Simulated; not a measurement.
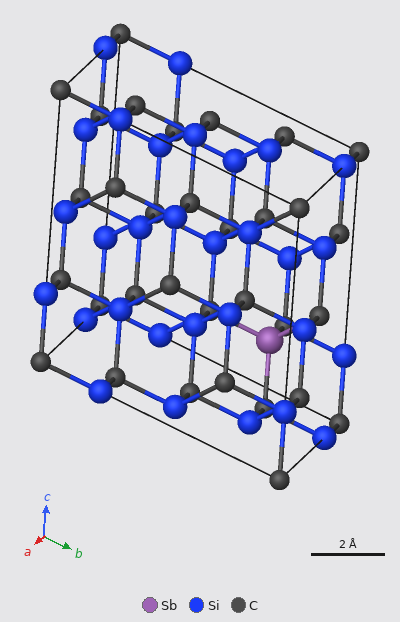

Fig. 1: The structure as given in the input (ball-and-stick view of the cell of the calculation, seen slightly off an axis).

Geometry relaxation, with input and output: SbSi₁₅C₁₆ (part 1 of 3)

- system: SbSi₁₅C₁₆ (defect cell, 32 atoms in the cell)
- method: DFT PBE, scalar-relativistic, plane waves, PAW, spin-polarised

The structure derives from a Materials Project entry. It belongs to a series of runs on one base structure; here: Sb_Si, charge +0, atoms relaxed at the host's cell.

Input:
```yaml
crystal:
  lattice:
    - [-4.3797259396, -4.3797259396, 4.3797259396]
    - [4.3797259396, -4.3797259396, -4.3797259396]
    - [4.3797259396, 4.3797259396, 4.3797259396]
  atoms:
    - { symbol: Sb, position: [0.25, 0.75, 0.25], spin: 0.2 }
    - { symbol: Si, position: [0.0, 0.75, 0.5] }
    - { symbol: Si, position: [0.5, 0.5, 0.25] }
    - { symbol: Si, position: [0.25, 0.5, 0.5] }
    - { symbol: Si, position: [0.0, 0.5, 0.75] }
    - { symbol: Si, position: [0.75, 0.75, 0.75] }
    - { symbol: Si, position: [0.5, 0.75, 0.0] }
    - { symbol: Si, position: [0.0, 0.0, 0.25] }
    - { symbol: Si, position: [0.75, 0.25, 0.25] }
    - { symbol: Si, position: [0.5, 0.25, 0.5] }
    - { symbol: Si, position: [0.25, 0.25, 0.75] }
    - { symbol: Si, position: [0.0, 0.25, 0.0] }
    - { symbol: Si, position: [0.75, 0.5, 0.0] }
    - { symbol: Si, position: [0.75, 0.0, 0.5] }
    - { symbol: Si, position: [0.5, 0.0, 0.75] }
    - { symbol: Si, position: [0.25, 0.0, 0.0] }
    - { symbol: C, position: [0.25, 0.5, 0.25], spin: 0.2 }
    - { symbol: C, position: [0.0, 0.5, 0.5] }
    - { symbol: C, position: [0.5, 0.25, 0.25] }
    - { symbol: C, position: [0.25, 0.25, 0.5] }
    - { symbol: C, position: [0.0, 0.25, 0.75] }
    - { symbol: C, position: [0.75, 0.5, 0.75] }
    - { symbol: C, position: [0.5, 0.5, 0.0] }
    - { symbol: C, position: [1.0, 0.75, 0.25], spin: 0.2 }
    - { symbol: C, position: [0.75, 0.0, 0.25] }
    - { symbol: C, position: [0.5, 0.0, 0.5], spin: 0.2 }
    - { symbol: C, position: [0.25, 0.0, 0.75] }
    - { symbol: C, position: [0.0, 0.0, 0.0] }
    - { symbol: C, position: [0.75, 0.25, 0.0] }
    - { symbol: C, position: [0.75, 0.75, 0.5] }
    - { symbol: C, position: [0.5, 0.75, 0.75] }
    - { symbol: C, position: [0.25, 0.75, 0.0], spin: 0.2 }
  host:
    lattice:
      - [0.0, 2.1898629698, 2.1898629698]
      - [2.1898629698, 0.0, 2.1898629698]
      - [2.1898629698, 2.1898629698, 0.0]
    atoms:
      - { symbol: Si, position: [0.25, 0.25, 0.25] }
      - { symbol: C, position: [0.0, 0.0, 0.0] }
basis:
  ecutwfc: 420
  xc_grid: 2
kpoints:
  mp_grid: { grid: [2, 2, 2], shift: [0.5, 0.5, 0.5] }
hamiltonian:
  xc: pbe
scf:
  occupations: { method: gaussian, width: 0.02 }
  lower_state_search: "off"
output:
  forces: true
  stress: false
  eigenvalues: true
  populations: true
  charged_corrections:
    defect_position: [0.25, 0.75, 0.25]
    epsilon: [[10.3875, 0.0, 0.0], [0.0, 10.3875, 0.0], [0.0, 0.0, 10.3875]]
  write_density: true
  write_potential: true
  elf: true
  volumetric_format: npy
magnetization:
  spin_polarized: true
relax:
  adjacent_minimum: "off"
  f_tol: 0.03
  max_steps: 40
```

Machine: 8 threads of Arm Neoverse V2, 128 GiB of memory available, shared host.

Launch command:
```bash
dft run input.yaml --threads 8 --pin off --max-ram 16384MiB --backend cpu --events-out ev --progress --plain --runs-dir out
```

Log:
```
Engine: dft, aarch64-unknown-linux-gnu
Pseudopotentials: kind: paw
Pseudopotential: Sb, paw, valence charge 15, recommended cutoff 420 eV (normal), Sb.paw
Pseudopotential: Si, paw, valence charge 4, recommended cutoff 420 eV (normal), Si.paw
Pseudopotential: C, paw, valence charge 4, recommended cutoff 420 eV (normal), C.paw
Functional definition: PBE
  parameter kappa = 0.804
  parameter beta = 0.06672455060314922
  exchange = pbe_x(kappa = kappa, mu = beta*pi^2/3)
  correlation = pbe_c(beta = beta)
Crystal: 32 atoms, lattice volume = 336.048 Å³
Basis set: ecut = 420 eV, 6603 PW (Γ), exchange–correlation on 108×108×108 points (8 copies of the dense FFT grid, shifted against one another)
Bands: 102, of which v1, the nominal top of the filled ones, is band 70 counted from 1 (69 counted from 0)
Symmetry: 24 space group operations
Space group: I-43m (ITA 217), of the structure as read, at distance tolerance 7.0e-5 Å
Magnetic group: BNS 217.78 (UNI 1580), of the structure as read, at distance tolerance 7.0e-5 Å
k-points: 2 of 8 (time reversal used)
Non-local potential: Sb, projectors of the file, l = 0: 2, l = 1: 2, l = 2: 2, l = 3: 2
Non-local potential: Si, projectors of the file, l = 0: 2, l = 1: 2, l = 2: 2
Non-local potential: C, projectors of the file, l = 0: 2, l = 1: 2, l = 2: 1
PAW form: soft (Blöchl's): semilocal exchange-correlation on the pseudo side does not see the compensation charge
PAW one-centre angular grid: Sb, 590 points (default); XC on 64 Gauss nodes
PAW one-centre angular grid: Si, 110 points (default); XC on 64 Gauss nodes
PAW one-centre angular grid: C, 110 points (default); XC on 64 Gauss nodes
Initial density: superposition of atomic densities (chi_scale 0.1, normalization cell)
Starting moments: Σ|m| = 1 μB on 5 of 32 sites
Initial wavefunctions: pseudopotential atomic-orbital guess
Functional: x = pbe(κ = 0.804, μ = 0.2195149727645171), c = pbe(β = 0.06672455060314922)
SCF iter   1: F=—  HF=-20065.484651 eV  |F-HF|=—  |Δ(HF+E_count)|=         —  Δρ=7.66e-2 (↑7.38e-2 ↓7.66e-2)  dr2=9.38e1  dr2_m=7.08e-2  M=0.355 μB ∫|m|=0.382 μB  β_m=0.30  ethr=3.10e-3  ⟨swp⟩=6.8  Hψ=1855  notcnv=0  defer=11
preconditioner: auto → Kerker (q_TF=auto, 2.355 Å⁻¹)  [metal: Δε(μ)=0.021 eV  Ē_g=12.866 eV  σ=0.020 eV  W_gap=0.47  n_scr=78 (ndim 8)  ℏωp=23.0 eV  f_vac=0.000  D(μ)=29.89/eV (n_scr^D=368)]
spin=Collinear: Kerker preconditioning applied to the charge; magnetization (m = ρ↑ − ρ↓) channel mixes plain (no charge-response kernel on spin).
SCF iter   2: F=—  HF=-20047.883929 eV  |F-HF|=—  |Δ(HF+E_count)|=    1.76e1  Δρ=4.76e-2 (↑4.55e-2 ↓4.76e-2)  dr2=3.64e1  dr2_m=3.59e-2  M=0.411 μB ∫|m|=0.422 μB  β_m=0.30  ethr=3.10e-3  ⟨swp⟩=3.0  Hψ=804  notcnv=0  defer=84
preconditioner: auto → Resta (q_TF=auto, 2.355 Å⁻¹)  ε∞=4.4  [insulator: Δε(μ)=0.026 eV  Ē_g=12.518 eV  σ=0.020 eV  W_gap=0.55  n_scr=78 (ndim 8)  ℏωp=23.0 eV  f_vac=0.000  D(μ)=26.63/eV (n_scr^D=320)  ε∞_Penn≈4.4]
spin=Collinear: Resta preconditioning applied to the charge; magnetization (m = ρ↑ − ρ↓) channel mixes plain (no charge-response kernel on spin).
SCF iter   3: F=—  HF=-20037.248026 eV  |F-HF|=—  |Δ(HF+E_count)|=    1.06e1  Δρ=1.47e-2 (↑1.45e-2 ↓1.47e-2)  dr2=1.81e0  dr2_m=1.91e-2  M=0.474 μB ∫|m|=0.491 μB  β_m=0.30  ethr=3.10e-3  ⟨swp⟩=3.8  Hψ=790  notcnv=0  defer=84
SCF iter   4: F=—  HF=-20037.042463 eV  |F-HF|=—  |Δ(HF+E_count)|=   2.06e-1  Δρ=4.38e-3 (↑4.38e-3 ↓4.19e-3)  dr2=1.33e-1  dr2_m=1.02e-2  M=0.497 μB ∫|m|=0.501 μB  β_m=0.30  ethr=1.30e-3  ⟨swp⟩=3.2  Hψ=525  notcnv=0  defer=82
SCF iter   5: F=—  HF=-20037.066315 eV  |F-HF|=—  |Δ(HF+E_count)|=   2.39e-2  Δρ=1.95e-3 (↑1.82e-3 ↓1.95e-3)  dr2=2.00e-2  dr2_m=5.66e-3  M=0.500 μB ∫|m|=0.503 μB  β_m=0.30  ethr=9.58e-5  ⟨swp⟩=2.8  Hψ=568  notcnv=0  defer=82
SCF iter   6: F=—  HF=-20037.073880 eV  |F-HF|=—  |Δ(HF+E_count)|=   7.56e-3  Δρ=1.19e-3 (↑1.19e-3 ↓9.40e-4)  dr2=2.37e-3  dr2_m=3.20e-3  M=0.500 μB ∫|m|=0.504 μB  β_m=0.30  ethr=1.44e-5  ⟨swp⟩=3.0  Hψ=738  notcnv=0  defer=82
SCF iter   7: F=—  HF=-20037.074700 eV  |F-HF|=—  |Δ(HF+E_count)|=   8.20e-4  Δρ=8.28e-4 (↑8.28e-4 ↓7.92e-4)  dr2=5.82e-4  dr2_m=1.81e-3  M=0.500 μB ∫|m|=0.505 μB  β_m=0.30  ethr=1.70e-6  ⟨swp⟩=2.2  Hψ=562  notcnv=0  defer=82
Mixer restart at iter 7: flushing history
spin-set hold released at iteration 7 (site moments contracting): the magnetisation degrees of freedom join the quasi-Newton model from the next iteration; the mixer history was flushed
SCF iter   8: F=—  HF=-20037.075722 eV  |F-HF|=—  |Δ(HF+E_count)|=   1.02e-3  Δρ=6.16e-4 (↑6.16e-4 ↓6.08e-4)  dr2=2.99e-4  dr2_m=1.03e-3  M=0.500 μB ∫|m|=0.506 μB  β_m=0.65  ethr=4.19e-7  ⟨swp⟩=2.2  Hψ=559  notcnv=0  defer=82
SCF iter   9: F=—  HF=-20037.077288 eV  |F-HF|=—  |Δ(HF+E_count)|=   1.57e-3  Δρ=7.48e-5 (↑7.48e-5 ↓6.57e-5)  dr2=7.29e-6  dr2_m=1.37e-5  M=0.500 μB ∫|m|=0.517 μB  β_m=0.73  ethr=2.15e-7  ⟨swp⟩=2.0  Hψ=596  notcnv=0  defer=82
iter 10 did not close the SCF: its close was put off for a magnetic moment that had not settled (scf_convergence_deferred on its scf_iter line)
SCF iter  10: F=-20037.077316 eV  HF=-20037.077315 eV  |F-HF|=1.62e-6  |Δ(HF+E_count)|=   2.67e-5  Δρ=2.54e-5 (↑2.28e-5 ↓2.54e-5)  dr2=8.93e-7  dr2_m=1.60e-6  M=0.500 μB ∫|m|=0.521 μB  β_m=0.86  ethr=5.24e-9  ⟨swp⟩=20.0  Hψ=4227  notcnv=0
SCF iter  11: F=-20037.077317 eV  HF=-20037.077317 eV  |F-HF|=5.52e-9  |Δ(HF+E_count)|=   2.65e-6  Δρ=2.41e-6 (↑2.41e-6 ↓1.87e-6)  dr2=2.26e-8  dr2_m=8.35e-9  M=0.500 μB ∫|m|=0.523 μB  ethr=6.43e-10  ⟨swp⟩=8.5  Hψ=2824  notcnv=0
SCF 1 converged in 11 iterations: F = -20037.077317 eV  dr2 = 2.26e-8
  greatest PAW one-centre occupation: 0.997 electrons in one spin orbital (limit 2), on the Sb atom at site 0 (counted from 0), in its partial waves of l = 2
relax step   1: F+E_penalty+E_count = -20037.07731727 eV  Δ(F+E_penalty+E_count) = +0.000e0 eV  max|allowed force component| = 2.989e0 eV/Å  Δτ_max = 0.0000 Å  (11 SCF iters, dr2 threshold 2.25e-5 eV, accepted)
Initial density: handed on by an earlier stage of this run
Starting moments: Σ|m| = 1 μB on 5 of 32 sites; this step starts from the density that it was given
Initial wavefunctions: those handed on with the density
iter 1 solved again at ethr=7.31e-4 eV; its pass at ethr=3.10e-3 eV (dr2=1.02e0 eV) is discarded
SCF iter   1: F=—  HF=-20039.114028 eV  |F-HF|=—  |Δ(HF+E_count)|=         —  Δρ=8.58e-3 (↑7.56e-3 ↓8.58e-3)  dr2=1.01e0  dr2_m=1.64e-3  M=0.500 μB ∫|m|=0.525 μB  β_m=0.30  ethr=7.31e-4  ⟨swp⟩=1.0  Hψ=1464  notcnv=0  defer=92
preconditioner: auto → Resta (q_TF=auto, 2.355 Å⁻¹)  ε∞=4.7  [insulator: Δε(μ)=0.096 eV  Ē_g=11.953 eV  σ=0.020 eV  W_gap=0.67  n_scr=78 (ndim 8)  ℏωp=23.0 eV  f_vac=0.000  D(μ)=19.28/eV (n_scr^D=200)  ε∞_Penn≈4.7]
spin=Collinear: Resta preconditioning applied to the charge; magnetization (m = ρ↑ − ρ↓) channel mixes plain (no charge-response kernel on spin).
SCF iter   2: F=—  HF=-20038.923163 eV  |F-HF|=—  |Δ(HF+E_count)|=   1.91e-1  Δρ=5.78e-3 (↑5.00e-3 ↓5.78e-3)  dr2=4.35e-1  dr2_m=9.33e-4  M=0.500 μB ∫|m|=0.522 μB  β_m=0.59  ethr=7.28e-4  ⟨swp⟩=2.0  Hψ=344  notcnv=0  defer=92
SCF iter   3: F=—  HF=-20038.780717 eV  |F-HF|=—  |Δ(HF+E_count)|=   1.42e-1  Δρ=6.66e-4 (↑6.53e-4 ↓6.66e-4)  dr2=5.02e-3  dr2_m=4.50e-5  M=0.500 μB ∫|m|=0.522 μB  β_m=0.62  ethr=3.13e-4  ⟨swp⟩=3.0  Hψ=638  notcnv=0  defer=92
SCF iter   4: F=—  HF=-20038.780248 eV  |F-HF|=—  |Δ(HF+E_count)|=   4.69e-4  Δρ=2.56e-4 (↑2.56e-4 ↓2.39e-4)  dr2=7.61e-4  dr2_m=7.21e-6  M=0.500 μB ∫|m|=0.523 μB  β_m=0.78  ethr=3.61e-6  ⟨swp⟩=2.0  Hψ=667  notcnv=0  defer=92
SCF iter   5: F=-20038.780311 eV  HF=-20038.780307 eV  |F-HF|=4.26e-6  |Δ(HF+E_count)|=   5.87e-5  Δρ=4.26e-5 (↑4.26e-5 ↓4.24e-5)  dr2=2.03e-5  dr2_m=4.88e-8  M=0.500 μB ∫|m|=0.524 μB  ethr=7.19e-8  ⟨swp⟩=18.5  Hψ=4111  notcnv=0
SCF 2 converged in 5 iterations: F = -20038.780311 eV  dr2 = 2.03e-5
  greatest PAW one-centre occupation: 0.996 electrons in one spin orbital (limit 2), on the Sb atom at site 0 (counted from 0), in its partial waves of l = 2
relax step   2: F+E_penalty+E_count = -20038.78031101 eV  Δ(F+E_penalty+E_count) = -1.703e0 eV  max|allowed force component| = 5.766e-1 eV/Å  Δτ_max = 0.1358 Å  (5 SCF iters, dr2 threshold 1.00e-4 eV, accepted)
SCF iter   1: F=—  HF=-20038.884498 eV  |F-HF|=—  |Δ(HF+E_count)|=         —  Δρ=2.16e-3 (↑1.92e-3 ↓2.16e-3)  dr2=7.68e-2  dr2_m=1.10e-4  M=0.500 μB ∫|m|=0.522 μB  β_m=0.30  ethr=4.15e-4  ⟨swp⟩=3.0  Hψ=770  notcnv=0  defer=94
preconditioner: auto → Resta (q_TF=auto, 2.355 Å⁻¹)  ε∞=4.7  [insulator: Δε(μ)=0.096 eV  Ē_g=11.927 eV  σ=0.020 eV  W_gap=0.67  n_scr=78 (ndim 8)  ℏωp=23.0 eV  f_vac=0.000  D(μ)=19.28/eV (n_scr^D=200)  ε∞_Penn≈4.7]
spin=Collinear: Resta preconditioning applied to the charge; magnetization (m = ρ↑ − ρ↓) channel mixes plain (no charge-response kernel on spin).
SCF iter   2: F=—  HF=-20038.870823 eV  |F-HF|=—  |Δ(HF+E_count)|=   1.37e-2  Δρ=1.41e-3 (↑1.22e-3 ↓1.41e-3)  dr2=2.92e-2  dr2_m=6.50e-5  M=0.500 μB ∫|m|=0.523 μB  β_m=0.55  ethr=5.53e-5  ⟨swp⟩=2.0  Hψ=488  notcnv=0  defer=94
SCF iter   3: F=—  HF=-20038.862499 eV  |F-HF|=—  |Δ(HF+E_count)|=   8.32e-3  Δρ=1.76e-4 (↑1.66e-4 ↓1.76e-4)  dr2=2.51e-4  dr2_m=5.50e-6  M=0.500 μB ∫|m|=0.525 μB  β_m=0.61  ethr=2.10e-5  ⟨swp⟩=2.8  Hψ=584  notcnv=0  defer=94
SCF iter   4: F=—  HF=-20038.862435 eV  |F-HF|=—  |Δ(HF+E_count)|=   6.47e-5  Δρ=6.47e-5 (↑6.47e-5 ↓5.91e-5)  dr2=4.14e-5  dr2_m=8.65e-7  M=0.500 μB ∫|m|=0.525 μB  β_m=0.78  ethr=1.81e-7  ⟨swp⟩=2.0  Hψ=545  notcnv=0  defer=94
SCF iter   5: F=-20038.862441 eV  HF=-20038.862441 eV  |F-HF|=6.85e-8  |Δ(HF+E_count)|=   6.72e-6  Δρ=1.06e-5 (↑1.06e-5 ↓1.00e-5)  dr2=1.02e-6  dr2_m=4.40e-9  M=0.500 μB ∫|m|=0.525 μB  ethr=1.49e-8  ⟨swp⟩=19.5  Hψ=3681  notcnv=0
SCF 3 converged in 5 iterations: F = -20038.862441 eV  dr2 = 1.02e-6
relax step   3: F+E_penalty+E_count = -20038.86244143 eV  Δ(F+E_penalty+E_count) = -8.213e-2 eV  max|allowed force component| = 8.265e-2 eV/Å  Δτ_max = 0.0341 Å  (5 SCF iters, dr2 threshold 2.08e-5 eV, accepted)
SCF iter   1: F=—  HF=-20038.865640 eV  |F-HF|=—  |Δ(HF+E_count)|=         —  Δρ=3.42e-4 (↑3.00e-4 ↓3.42e-4)  dr2=1.68e-3  dr2_m=2.77e-6  M=0.500 μB ∫|m|=0.525 μB  β_m=0.30  ethr=1.32e-5  ⟨swp⟩=2.5  Hψ=720  notcnv=0  defer=110
preconditioner: auto → Resta (q_TF=auto, 2.355 Å⁻¹)  ε∞=4.7  [insulator: Δε(μ)=0.096 eV  Ē_g=11.919 eV  σ=0.020 eV  W_gap=0.67  n_scr=78 (ndim 8)  ℏωp=23.0 eV  f_vac=0.000  D(μ)=19.28/eV (n_scr^D=200)  ε∞_Penn≈4.7]
spin=Collinear: Resta preconditioning applied to the charge; magnetization (m = ρ↑ − ρ↓) channel mixes plain (no charge-response kernel on spin).
SCF iter   2: F=—  HF=-20038.865333 eV  |F-HF|=—  |Δ(HF+E_count)|=   3.07e-4  Δρ=2.33e-4 (↑2.01e-4 ↓2.33e-4)  dr2=7.21e-4  dr2_m=1.64e-6  M=0.500 μB ∫|m|=0.525 μB  β_m=0.59  ethr=1.21e-6  ⟨swp⟩=1.0  Hψ=472  notcnv=0  defer=110
SCF iter   3: F=—  HF=-20038.865094 eV  |F-HF|=—  |Δ(HF+E_count)|=   2.39e-4  Δρ=2.16e-5 (↑2.16e-5 ↓2.08e-5)  dr2=4.01e-6  dr2_m=7.48e-8  M=0.500 μB ∫|m|=0.525 μB  β_m=0.72  ethr=5.18e-7  ⟨swp⟩=2.0  Hψ=539  notcnv=0  defer=110
SCF iter   4: F=—  HF=-20038.864986 eV  |F-HF|=—  |Δ(HF+E_count)|=   1.08e-4  Δρ=6.81e-6 (↑6.81e-6 ↓6.17e-6)  dr2=4.00e-7  dr2_m=6.27e-9  M=0.500 μB ∫|m|=0.525 μB  β_m=0.75  ethr=2.88e-9  ⟨swp⟩=2.0  Hψ=576  notcnv=0  defer=110
iter 5 did not close the SCF: its close was put off for a magnetic moment that had not settled (scf_convergence_deferred on its scf_iter line)
SCF iter   5: F=-20038.864986 eV  HF=-20038.864986 eV  |F-HF|=6.11e-9  |Δ(HF+E_count)|=   3.88e-8  Δρ=1.64e-6 (↑1.64e-6 ↓1.45e-6)  dr2=2.55e-8  dr2_m=3.42e-10  M=0.500 μB ∫|m|=0.525 μB  β_m=0.82  ethr=7.19e-11  ⟨swp⟩=14.5  Hψ=3016  notcnv=0
SCF iter   6: F=-20038.864986 eV  HF=-20038.864986 eV  |F-HF|=4.77e-10  |Δ(HF+E_count)|=   9.54e-9  Δρ=3.67e-7 (↑3.38e-7 ↓3.67e-7)  dr2=1.21e-9  dr2_m=5.18e-12  M=0.500 μB ∫|m|=0.525 μB  ethr=1.84e-11  ⟨swp⟩=5.2  Hψ=1989  notcnv=0
SCF 4 converged in 6 iterations: F = -20038.864986 eV  dr2 = 1.21e-9
relax step   4: F+E_penalty+E_count = -20038.86498644 eV  Δ(F+E_penalty+E_count) = -2.545e-3 eV  max|allowed force component| = 1.856e-2 eV/Å  Δτ_max = 0.0054 Å  (6 SCF iters, accepted)
```

The PBE relaxation behind this (32 atoms in its input) took 17 s on 8 threads of Arm Neoverse V2. The machine was shared with other jobs. The program was a development build.
